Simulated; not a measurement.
Single-point calculation of K$_{2}$S

System: K$_{2}$S (3 atoms in the cell).
Method: DFT, PBE, plane waves, PAW.

The structure derives from an entry of the Crystallography Open Database.

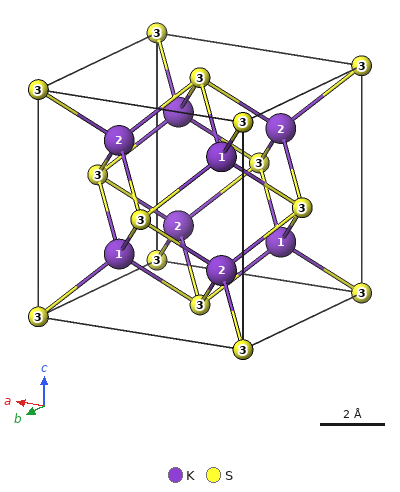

*The structure as given in the input (ball-and-stick view of the cell 4 times as large as that of the calculation, set on its symmetry axes, seen at an oblique angle; atoms are numbered from 1 in the order of the input). An atom can appear more than once, as a periodic image.*

Near neighbours in the periodic cell (some may lie outside the picture): K has 4 S at 3.23 Å; S has 8 K at 3.23 Å.

The input:
```yaml
crystal:
  lattice:
    - [0.0, 3.7314651785, 3.7314651785]
    - [3.7314651785, 0.0, 3.7314651785]
    - [3.7314651785, 3.7314651785, 0.0]
  atoms:
    - { symbol: K, position: [0.25, 0.25, 0.25] }
    - { symbol: K, position: [0.75, 0.75, 0.75] }
    - { symbol: S, position: [0.0, 0.0, 0.0] }
basis:
  ecutwfc: 420
  ecutrho_ratio: 4
kpoints:
  mp_grid: { grid: [8, 8, 8] }
hamiltonian:
  xc: pbe
scf:
  occupations: { method: gaussian, width: 0.05 }
  max_iter: many
output:
  forces: true
  stress: true
```

Command:
```bash
dft run input.yaml --threads 2 --pin off --max-ram 2662MiB --backend cpu --events-out ev --progress --plain --runs-dir out
```

What the program printed:
```
Error: YAML parse error: error: line 19 column 13: invalid u64
  --> <input>:19:13
   |
17 | scf:
18 |   occupations: { method: gaussian, width: 0.05 }
19 |   max_iter: many
   |             ^ invalid u64
20 | output:
21 |   forces: true
   |
```

What the run reported:

- outcome: refused by the program
- space group (tolerance 0.01 Å): Fm-3m (225)
- hardware: 2 threads of Arm Neoverse V1, 24 GiB of memory available, shared host

The input was spoiled on purpose: a value of the wrong type. The program refused the input: “YAML parse error: error: line 19 column 13: invalid u64 --> <input>:19:13 | 17 | scf: 18 | occupations: { method: gaussian, width: 0.05 } 19 | max_iter: many | ^ invalid u64 20 | output: 21 | forces: true |”

Time and hardware: the run behind this (3 atoms in its input) lasted 0.03 s of wall time on 2 threads of Arm Neoverse V1. The machine was shared, and the program was a development build.
